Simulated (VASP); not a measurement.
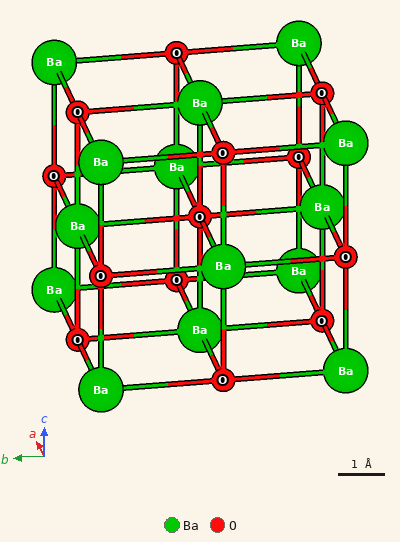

The structure as given in the input (ball-and-stick view of the cell 4 times as large as that of the calculation, set on its symmetry axes, seen at an oblique angle). Near neighbours in the crystal (not all of them lie inside the picture): Ba has 6 O at 2.74 Å; O has 6 Ba at 2.74 Å.

Born-charge calculation of BaO (part 1 of 2)

The run: Born-charge calculation of BaO (Fm-3m, 2 atoms in the cell). Method and program: Kohn-Sham DFT of a periodic cell, LDA, VASP PAW LDA potentials, recommended, no spin polarisation (VASP 6.6.1).

The structure derives from a Materials Project entry.

INCAR:
```
PREC = Accurate
ENCUT = 350
EDIFF = 1E-8
ISMEAR = 0
SIGMA = 0.02
LREAL = False
LASPH = True
NELM = 80
ALGO = Normal
ISIF = 2
LWAVE = False
LCHARG = False
LEPSILON = True
IBRION = 8
NSW = 1
```

KPOINTS:
```
regular mesh
0
Gamma
  8 8 8
```

POSCAR:
```
BaO
1.0
    0.0000000000      2.7389500000      2.7389500000
    2.7389500000      0.0000000000      2.7389500000
    2.7389500000      2.7389500000      0.0000000000
Ba O
1 1
Direct
    0.0000000000      0.0000000000      0.0000000000
    0.5000000000      0.5000000000      0.5000000000
```

Launch command:
```bash
cat potpaw_LDA.64/Ba_sv/POTCAR potpaw_LDA.64/O/POTCAR > POTCAR
mpirun -np 1 vasp_std > vasp.out
```

OSZICAR:
```
N       E                     dE             d eps       ncg     rms          rms(c)
DAV:   1     0.622505921860E+02    0.62251E+02   -0.64598E+03   712   0.903E+02
DAV:   2    -0.126129218481E+02   -0.74864E+02   -0.68655E+02  1040   0.194E+02
DAV:   3    -0.155612660687E+02   -0.29483E+01   -0.29193E+01   916   0.390E+01
DAV:   4    -0.156049534820E+02   -0.43687E-01   -0.43678E-01   860   0.491E+00
DAV:   5    -0.156058697610E+02   -0.91628E-03   -0.91626E-03   920   0.572E-01    0.912E+00
DAV:   6    -0.134212420319E+02    0.21846E+01   -0.11346E+01   792   0.251E+01    0.639E+00
DAV:   7    -0.132119659783E+02    0.20928E+00   -0.90227E-01   804   0.752E+00    0.235E+00
DAV:   8    -0.131518622111E+02    0.60104E-01   -0.10498E-01   772   0.322E+00    0.499E-01
DAV:   9    -0.131523049109E+02   -0.44270E-03   -0.51266E-03   964   0.555E-01    0.169E-01
DAV:  10    -0.131524922633E+02   -0.18735E-03   -0.10107E-03   740   0.287E-01    0.450E-02
[... 149 further cycles ...]
RMM:   4    -0.361122909701E+00   -0.16888E-02   -0.54271E-04  2072   0.149E-01    0.133E-02
RMM:   5    -0.361007562606E+00    0.11535E-03   -0.63251E-05  2523   0.337E-02    0.261E-03
RMM:   6    -0.361034961732E+00   -0.27399E-04   -0.39246E-06  2787   0.754E-03    0.145E-03
RMM:   7    -0.361040199252E+00   -0.52375E-05    0.38781E-07  2765   0.250E-03    0.313E-04
RMM:   8    -0.361038601422E+00    0.15978E-05   -0.23314E-07  2929   0.675E-04    0.142E-04
RMM:   9    -0.361038203300E+00    0.39812E-06   -0.26615E-08  2957   0.214E-04    0.638E-05
RMM:  10    -0.361038749733E+00   -0.54643E-06   -0.14039E-08  2802   0.103E-04    0.208E-05
RMM:  11    -0.361038850112E+00   -0.10038E-06    0.49875E-07  3036   0.352E-05    0.571E-06
RMM:  12    -0.361038842555E+00    0.75563E-08   -0.10740E-07  2910   0.137E-05    0.926E-07
RMM:  13    -0.361038839673E+00    0.28821E-08   -0.53614E-09  2729   0.573E-06    0.725E-07
 Linear response finished
```

Parts of OUTCAR:
```
PREC = Accurate
   ENCUT = 350
   EDIFF = 1E-8
   ISMEAR = 0
   LREAL = False
   LASPH = True
   NELM = 80
   ISIF = 2
   LEPSILON = True
   IBRION = 8
   NSW = 1

 ion  position               nearest neighbor table
   1  0.000  0.000  0.000-   2 2.74   2 2.74   2 2.74   2 2.74   2 2.74   2 2.74
   2  0.500  0.500  0.500-   1 2.74   1 2.74   1 2.74   1 2.74   1 2.74   1 2.74

  LATTYP: Found a face centered cubic cell.
 ALAT       =     5.4779000000

  Lattice vectors:

 A1 = (   0.0000000000,   2.7389500000,   2.7389500000)
 A2 = (   2.7389500000,   0.0000000000,   2.7389500000)
 A3 = (   2.7389500000,   2.7389500000,   0.0000000000)

Analysis of symmetry for initial positions (statically):
=====================================================================
 Subroutine PRICEL returns:
 Original cell was already a primitive cell.

 Routine SETGRP: Setting up the symmetry group for a
 face centered cubic supercell.

 Subroutine GETGRP returns: Found 48 space group operations
 (whereof 48 operations were pure point group operations)
 out of a pool of 48 trial point group operations.

The static configuration has the point symmetry O_h .

Analysis of symmetry for dynamics (positions and initial velocities):
=====================================================================
 Subroutine PRICEL returns:
 Original cell was already a primitive cell.

 Routine SETGRP: Setting up the symmetry group for a
 face centered cubic supercell.

 Subroutine GETGRP returns: Found 48 space group operations
 (whereof 48 operations were pure point group operations)
 out of a pool of 48 trial point group operations.

The dynamic configuration has the point symmetry O_h .

 Subroutine INISYM returns: Found 48 space group operations
 (whereof 48 operations are pure point group operations),
 and found     1 'primitive' translations

----------------------------------------------------------------------------------------

                                     Primitive cell

  volume of cell :      41.0944

  direct lattice vectors                    reciprocal lattice vectors
     0.000000000  2.738950000  2.738950000    -0.182551708  0.182551708  0.182551708
     2.738950000  0.000000000  2.738950000     0.182551708 -0.182551708  0.182551708
     2.738950000  2.738950000  0.000000000     0.182551708  0.182551708 -0.182551708

  length of vectors
     3.873460237  3.873460237  3.873460237     0.316188833  0.316188833  0.316188833

  position of ions in fractional coordinates (direct lattice)
     0.000000000  0.000000000  0.000000000
     0.500000000  0.500000000  0.500000000

  ion indices of the primitive-cell ions
   primitive index   ion index
                 1           1
                 2           2

----------------------------------------------------------------------------------------

 KPOINTS: regular mesh

Automatic generation of k-mesh.
 Grid dimensions read from file:
 generate k-points for:    8    8    8

 Generating k-lattice:

  Cartesian coordinates                     Fractional coordinates (reciprocal lattice)
    -0.022818963  0.022818963  0.022818963     0.125000000  0.000000000  0.000000000
     0.022818963 -0.022818963  0.022818963     0.000000000  0.125000000  0.000000000
     0.022818963  0.022818963 -0.022818963     0.000000000  0.000000000  0.125000000

  Length of vectors
     0.039523604  0.039523604  0.039523604

  Shift w.r.t. Gamma in fractional coordinates (k-lattice)
     0.000000000  0.000000000  0.000000000

 Subroutine IBZKPT returns following result:
 ===========================================

 Found     29 irreducible k-points:

 Following reciprocal coordinates:
            Coordinates               Weight
  0.000000  0.000000  0.000000      1.000000
  0.125000  0.000000  0.000000      8.000000
  0.250000  0.000000  0.000000      8.000000
  0.375000  0.000000  0.000000      8.000000
  0.500000  0.000000  0.000000      4.000000
  0.125000  0.125000  0.000000      6.000000
  0.250000  0.125000  0.000000     24.000000
  0.375000  0.125000  0.000000     24.000000
  0.500000  0.125000  0.000000     24.000000
 -0.375000  0.125000  0.000000     24.000000
 -0.250000  0.125000  0.000000     24.000000
 -0.125000  0.125000  0.000000     12.000000
  0.250000  0.250000  0.000000      6.000000
  0.375000  0.250000  0.000000     24.000000
  0.500000  0.250000  0.000000     24.000000
 -0.375000  0.250000  0.000000     24.000000
 -0.250000  0.250000  0.000000     12.000000
  0.375000  0.375000  0.000000      6.000000
  0.500000  0.375000  0.000000     24.000000
 -0.375000  0.375000  0.000000     12.000000
  0.500000  0.500000  0.000000      3.000000
  0.375000  0.250000  0.125000     24.000000
  0.500000  0.250000  0.125000     48.000000
 -0.375000  0.250000  0.125000     24.000000
 [... further k-points ...]
   k-points           NKPTS =     29   k-points in BZ     NKDIM =     29   number of bands    NBANDS=     12
   number of dos      NEDOS =    301   number of ions     NIONS =      2
   total plane-waves  NPLWV =  13824
   dimension x,y,z NGX =    24 NGY =   24 NGZ =   24
   dimension x,y,z NGXF=    48 NGYF=   48 NGZF=   48
   ions per type =               1   1
   NGX,Y,Z   is equivalent  to a cutoff of  10.30, 10.30, 10.30 a.u.
   NGXF,Y,Z  is equivalent  to a cutoff of  20.60, 20.60, 20.60 a.u.
 SYSTEM =  unknown system
   PREC   = accura    normal or accurate (medium, high low for compatibility)
   ISTART =      0    job   : 0-new  1-cont  2-samecut
   ICHARG =      2    charge: 1-file 2-atom 10-const
   ISPIN  =      1    spin polarized calculation?
   LNONCOLLINEAR =      F non collinear calculations
   LSORBIT =      F    spin-orbit coupling
   LASPH  =      T    aspherical Exc in radial PAW
   ENCUT  =  350.0 eV  25.72 Ry    5.07 a.u.   5.91  5.91  5.91*2*pi/ulx,y,z
   NELM   =     80;   NELMIN=  2; NELMDL= -5     # of ELM steps
   EDIFF  = 0.1E-07   stopping-criterion for ELM
   LREAL  =      F    real-space projection
   EDIFFG = 0.1E-06   stopping-criterion for IOM
   NSW    =      1    number of steps for IOM
   IBRION =      8    ionic relax: 0-MD 1-quasi-New 2-CG
   NFREE  =      0    steps in history (QN), initial steepest desc. (CG)
   ISIF   =      2    stress and relaxation
   ISYM   =      2    0-nonsym 1-usesym 2-fastsym
   POTIM  = 0.5000    time-step for ionic-motion
   TEBEG  =    0.0;   TEEND  =   0.0 temperature during run
   PSTRESS=    0.0 pullay stress
   NELECT =      16.0000    total number of electrons
   NUPDOWN=      -1.0000    fix difference up-down
   EMIN   =  10.00;   EMAX   =-10.00  energy-range for DOS
   EFERMI =   0.00;   METHOD = LEGACY
   ISMEAR =     0;   SIGMA  =   0.02  broadening in eV -4-tet -1-fermi 0-gaus
   EFERMI_NEDOS =   21; number of points for ismear=-14 and -15
   IALGO  =     38    algorithm
   IMIX   =      4    mixing-type and parameters
     AMIX     =   0.40;   BMIX     =  1.00
     AMIX_MAG =   1.60;   BMIX_MAG =  1.00
  volume/ion in A,a.u.               =      20.55       138.66
  Fermi-wavevector in a.u.,A,eV,Ry     =   1.195421  2.259017 19.443138  1.429030
  Thomas-Fermi vector in A             =   2.331386
   LORBIT       =      0    0 simple, 1 ext, 2 COOP (PROOUT), +10 PAW based schemes
   GGA     = CA    functional components
   LHFCALC =     F    Hartree Fock is set to
   AEXX    =    0.0000 exact exchange contribution
   IVDW    =     0    specifies the selected vdW correction
   LEPSILON=     T    determine dielectric tensor
   LRPA    =     F    only Hartree local field effects (RPA)
 non-spin polarized calculation
 Gauss-broadening in eV      SIGMA  =   0.02
  energy-cutoff  :      350.00
  volume of cell :       41.09
 maximum number of plane-waves:       620
   NGX = 11   NGY = 11   NGZ = 11

--------------------------------------- Ionic step        1  -------------------------------------------

 number of electron      15.9999990 magnetization

 E-fermi :   1.9079     XC(G=0): -10.2195     alpha+bet :-12.0110

 val. band max:        1.7582419522   @ k =   0.5000   0.5000   0.0000
 cond. band min:       3.4794209398   @ k =   0.5000   0.5000   0.0000
 fundamental gap:      1.7211789876
 Fermi energy:         1.9078570351

 k-point     1 :       0.0000    0.0000    0.0000
  band No.  band energies     occupation
      1     -23.9888      2.00000
      2     -13.0639      2.00000
      3      -8.4311      2.00000
      4      -8.4311      2.00000
      5      -8.4311      2.00000
      6       1.3025      2.00000
      7       1.3025      2.00000
      8       1.3025      2.00000
      9       5.2324      0.00000
     10       6.3532      0.00000
     11       6.3532      0.00000
     12       6.3532      0.00000

 k-point     2 :       0.1250    0.0000    0.0000
  band No.  band energies     occupation
      1     -23.9462      2.00000
      2     -13.1901      2.00000
      3      -8.4654      2.00000
      4      -8.4512      2.00000
      5      -8.4512      2.00000
      6       0.9497      2.00000
      7       1.0878      2.00000
      8       1.0878      2.00000
      9       5.8900      0.00000
     10       6.2262      0.00000
     11       6.6588      0.00000
     12       6.6588      0.00000

 k-point     3 :       0.2500    0.0000    0.0000
  band No.  band energies     occupation
      1     -23.8402      2.00000
      2     -13.4985      2.00000
      3      -8.5416      2.00000
      4      -8.4983      2.00000
      5      -8.4983      2.00000
      6       0.2705      2.00000
      7       0.6307      2.00000
      8       0.6307      2.00000
      9       6.1097      0.00000
     10       7.4895      0.00000
     11       7.4895      0.00000
     12       7.5425      0.00000

 k-point     4 :       0.3750    0.0000    0.0000
  band No.  band energies     occupation
      1     -23.7298      2.00000
      2     -13.8062      2.00000
      3      -8.6099      2.00000
      4      -8.5437      2.00000
      5      -8.5437      2.00000
      6      -0.2615      2.00000
      7       0.2346      2.00000
      8       0.2346      2.00000
      9       6.4112      0.00000
     10       8.5060      0.00000
     11       8.5060      0.00000
     12       9.1843      0.00000
```

The VASP run behind this (2 atoms in its input) took 2.4 min (wall time) on one MPI rank of AMD EPYC 7R13 (Zen 3). The host was shared with other jobs, which can slow a run.
